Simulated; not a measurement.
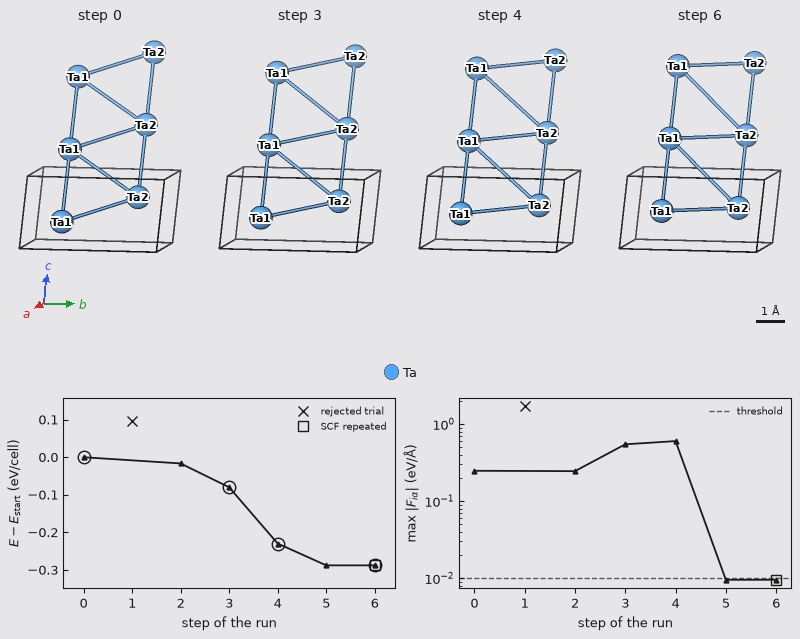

Frames of a relaxation of solid Ta (set up in P-1), marked on the history of the run. Style: ball-and-stick. Shown: the cell of the calculation, reduced to other axes, repeated 1 × 1 × 3 with one cell outlined, slightly off an axis. Lengths and directions refer to the drawn axes.

Method: DFT PBEsol, scalar-relativistic, plane waves, PAW. Settings: plane-wave cutoff 420 eV; k-point mesh 12 × 12 × 8; occupations gaussian; smearing width 0.15 eV; no spin polarisation; atoms relaxed in a fixed cell; force threshold 0.01 eV/Å; at most 80 steps.

What happens along the run?

Answer. The largest moves, 0.39 Å, are those of Ta1 and Ta2. Ta1 goes along [1 0 2]. The cell stays as it was. Among the contacts that change: Ta1–Ta2 3.046 → 3.553 Å, Ta1–Ta2 (another image) 3.080 → 3.553 Å, Ta1–Ta2 (another image) 3.056 → 2.921 Å, Ta1–Ta2 (another image) 3.027 → 2.922 Å. Within 0.06 Å the space group is P2_1/m at the start and Fmmm at the end; at a tighter tolerance it can be lower. Over 4 accepted moves (6 points after the start) the energy falls by 0.288 eV per cell of the calculation. Largest force component: 0.25 eV/Å at the start, 0.0096 eV/Å at the end. The line search rejected the trial step at point 1 of the run, counted from 0. 1 step only repeated the SCF at the same geometry. The run took 44 s on 2 threads of Intel(R) Xeon(R) Platinum 8488C (Sapphire Rapids) (shared host), peak memory 0.65 GiB. From step 0 to 3: Ta atoms move most (0.15 Å), energy −80.0 meV per cell of the calculation. From step 3 to 4: Ta atoms move most (0.15 Å), energy −0.150 eV per cell of the calculation. From step 4 to 6: Ta atoms move most (0.10 Å), energy −58.1 meV per cell of the calculation.
